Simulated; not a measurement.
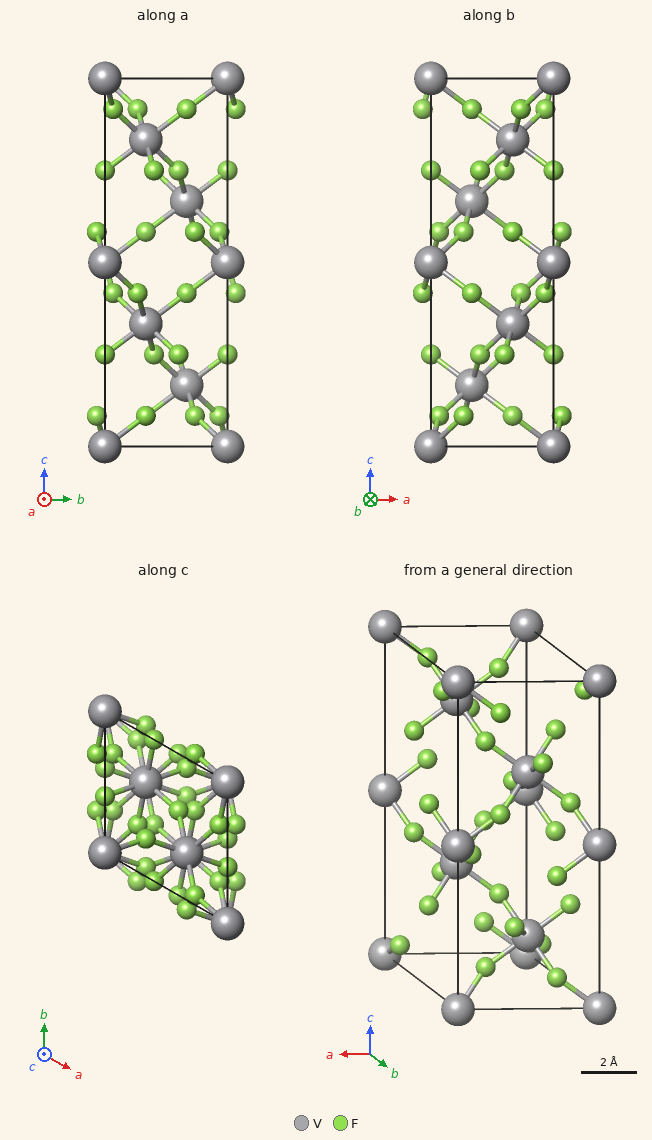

Ball-and-stick representation of a periodic structure, projected along the a axis, along the b axis, along the c axis and from a general direction. The frame is the conventional unit cell; atoms at its boundary are shown with their periodic copies.

Sticks mark F–V up to 2.46 Å (cut-off distances).

Q: Formula?

A: VF3. The cell holds 6 V, 18 F, counting shared atoms by their share.

Q: Which of the Bravais lattices applies?

A: Rhombohedral (trigonal R) lattice; the crystal system is trigonal.

Q: What lies around F?

A: Two V in a bent arrangement at about 1.9 Å.

Q: Give the coordination environment of V.

A: Six F in an octahedral arrangement at about 1.9 Å.

Q: What extended units do the bonds make?

A: The bonds build a three-dimensional framework.

The structure is a structure as deposited in the Crystallography Open Database, scaled to 102.1 % of the listed volume; no relaxation was done. An electronic-structure calculation with the program was run on it.

Time and hardware: the run behind this (8 atoms in its input) took 85 s of wall time on 2 threads (processor not recorded). The command was `dft run input.yaml --threads 2 --pin off --max-ram 5120MiB --backend cpu --events-out ev --progress --plain --runs-dir out`. The program was a development build.
